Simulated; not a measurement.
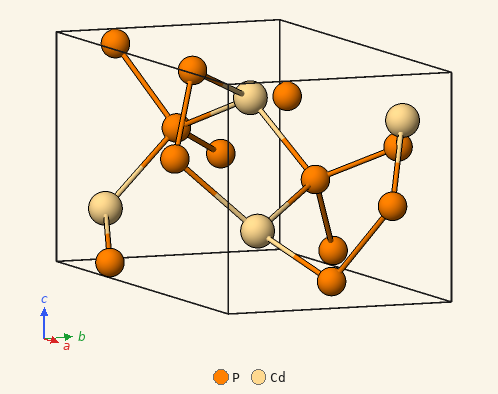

Figure: ball-and-stick view slightly off an axis. The wireframe shows the conventional unit cell. Cell: a = 9.96 Å, b = 5.44 Å, c = 5.20 Å, α = 90.00°, β = 90.00°, γ = 90.00°.

Provenance: a structure as deposited in the Crystallography Open Database, scaled to 101.8 % of the listed volume; not relaxed. A calculation with the program used it as input.

Question: What structure is drawn here?

Answer: Chemical formula CdP2. The symmetry is that of Pna2_1 (No. 33), on a primitive orthorhombic lattice. It has 12 atoms to the cell (4 Cd, 8 P). About every P there are two P and two Cd in a distorted tetrahedral arrangement (about 2.1 to 2.4 Å to P, 2.5 to 2.6 Å to Cd). The Cd atoms are each bonded to four P in a distorted tetrahedral arrangement at about 2.5 to 2.6 Å. The bonds build a three-dimensional framework.

Method used: unnamed code, DFT, PAW plane waves, r2SCAN. It ran with wavefunction cutoff 500 eV, k-points on a 3×5×5 grid, Fermi-Dirac smearing of 0.034 eV, no spin polarisation.

Question: Is the electronic structure metallic or gapped?

Answer: A semiconductor at this level, with a gap of 1.44 eV on the k-mesh.

Question: Estimate the Bader charges.

Answer: Cd +0.64 e; P -0.32 e.

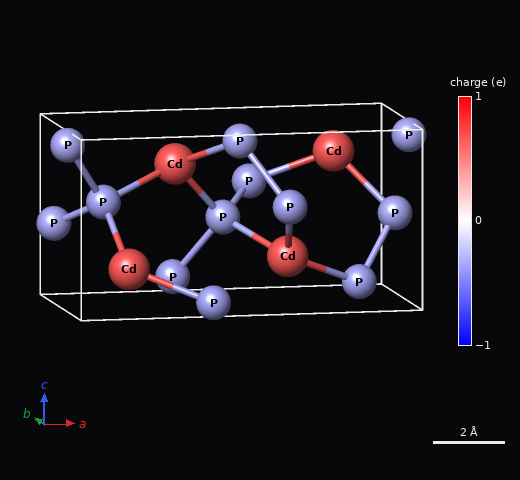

The atoms coloured by those charges. The run's cell of 12 atoms is drawn.

Question: Is the structure in equilibrium?

Answer: No. The largest force is 1.97 eV/Å, on P. The pressure is 1.2 GPa, so the cell would expand. The stress isn't hydrostatic: its largest component is 2.8 GPa in size.

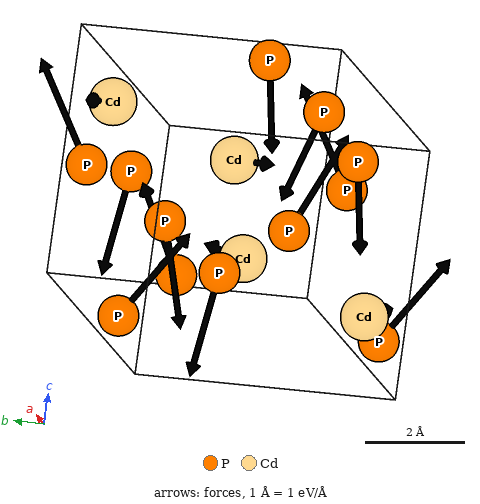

The forces as arrows. The run's cell of 12 atoms is drawn.

Timing: the run behind this (12 atoms in its input) took 5.2 min (wall time) on one thread (processor not recorded). The program was a development build.
